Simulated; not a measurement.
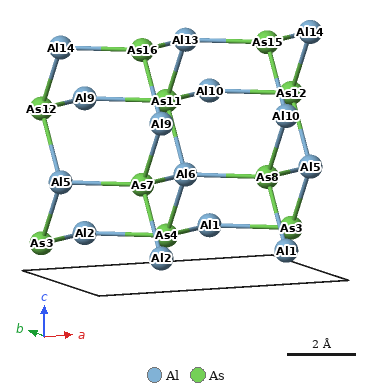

This is the input geometry for a constrained relaxation of a slab of composition AlAs (cut from the F-43m phase). A ball-and-stick model of the cell of the calculation, outlined in the plane, without the vacuum (origin shifted), seen slightly off an axis.

Case: clean slab, lower half held. The slab is the (1 1 0) face of AlAs. 8 atoms are held fixed.

All numbers below come from DFT PBE+D3(BJ), scalar-relativistic, plane waves, PAW.

Input file:
```yaml
crystal:
  lattice:
    - [8.0103882425, 0.0, 0.0]
    - [0.0, 5.6641998462, 0.0]
    - [0.0, 0.0, 23.0077911819]
  atoms:
    - { symbol: Al, position: [0.25, 0.5, 0.3694400707] }
    - { symbol: Al, position: [0.75, 0.5, 0.3694400707] }
    - { symbol: As, position: [0.5, 0.25, 0.3694400707] }
    - { symbol: As, position: [0.0, 0.25, 0.3694400707] }
    - { symbol: Al, position: [0.5, 0.0, 0.4564800236] }
    - { symbol: Al, position: [0.0, 0.0, 0.4564800236] }
    - { symbol: As, position: [0.75, 0.75, 0.4564800236] }
    - { symbol: As, position: [0.25, 0.75, 0.4564800236] }
    - { symbol: Al, position: [0.75, 0.5, 0.5435199764] }
    - { symbol: Al, position: [0.25, 0.5, 0.5435199764] }
    - { symbol: As, position: [0.0, 0.25, 0.5435199764] }
    - { symbol: As, position: [0.5, 0.25, 0.5435199764] }
    - { symbol: Al, position: [0.0, 0.0, 0.6305599293] }
    - { symbol: Al, position: [0.5, 0.0, 0.6305599293] }
    - { symbol: As, position: [0.25, 0.75, 0.6305599293] }
    - { symbol: As, position: [0.75, 0.75, 0.6305599293] }
basis:
  ecutwfc: 420
kpoints:
  mp_grid: { grid: [4, 5, 1] }
hamiltonian:
  xc: pbe
  dispersion: d3bj
scf:
  occupations: { method: gaussian, width: 0.05 }
output:
  forces: true
  eigenvalues: true
relax:
  adjacent_minimum: "off"
  f_tol: 0.03
  max_steps: 70
  constraints: [{ sites: [0, 1, 2, 3, 4, 5, 6, 7] }]
efield:
  axis: 3
  dipole_correction: true
  ramp_width: 0.04
```

Launched with:
```bash
dft run input.yaml --threads 4 --pin off --max-ram 10240MiB --backend cpu --events-out ev --progress --plain --runs-dir out
```

Q: Where does the constrained relaxation end?

A: The energy falls by 1.245 eV per cell of the calculation in 4 geometry steps. Largest force component left free by the constraints: 1.3 eV/Å at the start, 0.015 eV/Å at the end. The largest moves, 0.62 Å, are those of Al13 and Al14. Al13 goes at 43° to the normal (−c side). Largest moves by element: Al 0.62 Å, As 0.30 Å. The lattice vectors keep their values. Near-neighbour distances that change, for instance: As7–Al9 2.453 → 2.526 Å, As11–Al13 2.453 → 2.409 Å, Al13–As15 2.453 → 2.428 Å, Al5–As12 2.453 → 2.475 Å. Bond angles that change, for instance: Al10–As15–Al13 109.5° → 89.5°, Al5–As12–Al14 109.5° → 94.1°, As11–Al13–As15 109.5° → 123.9°. The run took 51 s on 4 threads of Intel(R) Xeon(R) 6975P-C (Granite Rapids), on a shared host, peak memory 2.3 GiB.

History of the run:

| step | E − E(0), meV/atom | largest force component, eV/Å |
| --- | --- | --- |
| 0 | 0.00 | 1.2846 |
| 1 | -49.07 | 0.8279 |
| 2 | -71.89 | 0.3112 |
| 3 | -77.65 | 0.0634 |
| 4 | -77.82 | 0.0145 |

After the run, drawn alike:

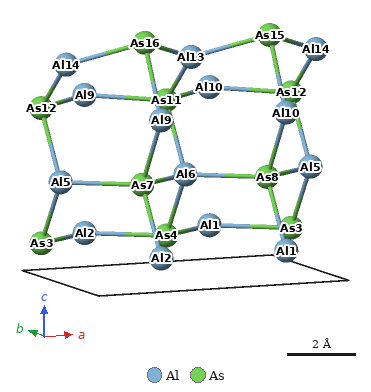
